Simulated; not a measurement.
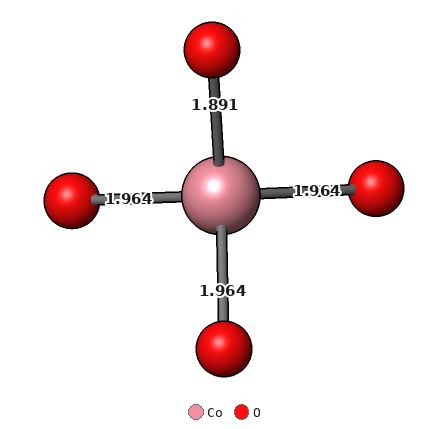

The surroundings of site Co1 (at 0.333, 0.667, 0.665) in CoO in space group R3m, with bond lengths in Å.

Origin of the cell: the end point of a relaxation with DFT PBE, scalar-relativistic, plane waves, PAW.

```
CELL_PARAMETERS angstrom
3.20470 0.00000 0.00000
-1.60235 2.77535 0.00000
0.00000 0.00000 7.64721
ATOMIC_POSITIONS crystal
Co 0.33333 0.66667 0.66528
O 0.33333 0.66667 0.41805
Co 0.00000 0.00000 0.99862
O 0.00000 0.00000 0.75138
Co 0.66667 0.33333 0.33195
O 0.66667 0.33333 0.08472
```

Bond valence s = exp((R0 − d)/b), R0 fitted to published crystal structures with b = 0.37 Å, summed over all anions within 5 Å; R0 in Å: Co2+–O 1.696; Co3+–O 1.685.

Question: Which oxidation state of Co do these bonds support?

Answer: With the Co2+ parameters the computed sum is 1 × 0.590 + 3 × 0.485 = 2.04. With the Co3+ parameters the computed sum is 1 × 0.573 + 3 × 0.470 = 1.98. The sum matches its own assumption best for Co2+, which also balances the formula's charge.

Question: And over the whole structure?

Answer:
```csv
site,"x, y, z",formal valence,bond-valence sum,difference
Co1,"0.333, 0.667, 0.665",+2,2.10,0.10
O1,"0.333, 0.667, 0.418",−2,2.10,0.10
```

These sums include all anions within 5 Å. The global instability index (root mean square of the differences over all atoms) is 0.10 v.u.: little strain. Cells relaxed with PBE tend to have slightly long bonds, which would lower such sums; a cell held at other lengths needn't follow.
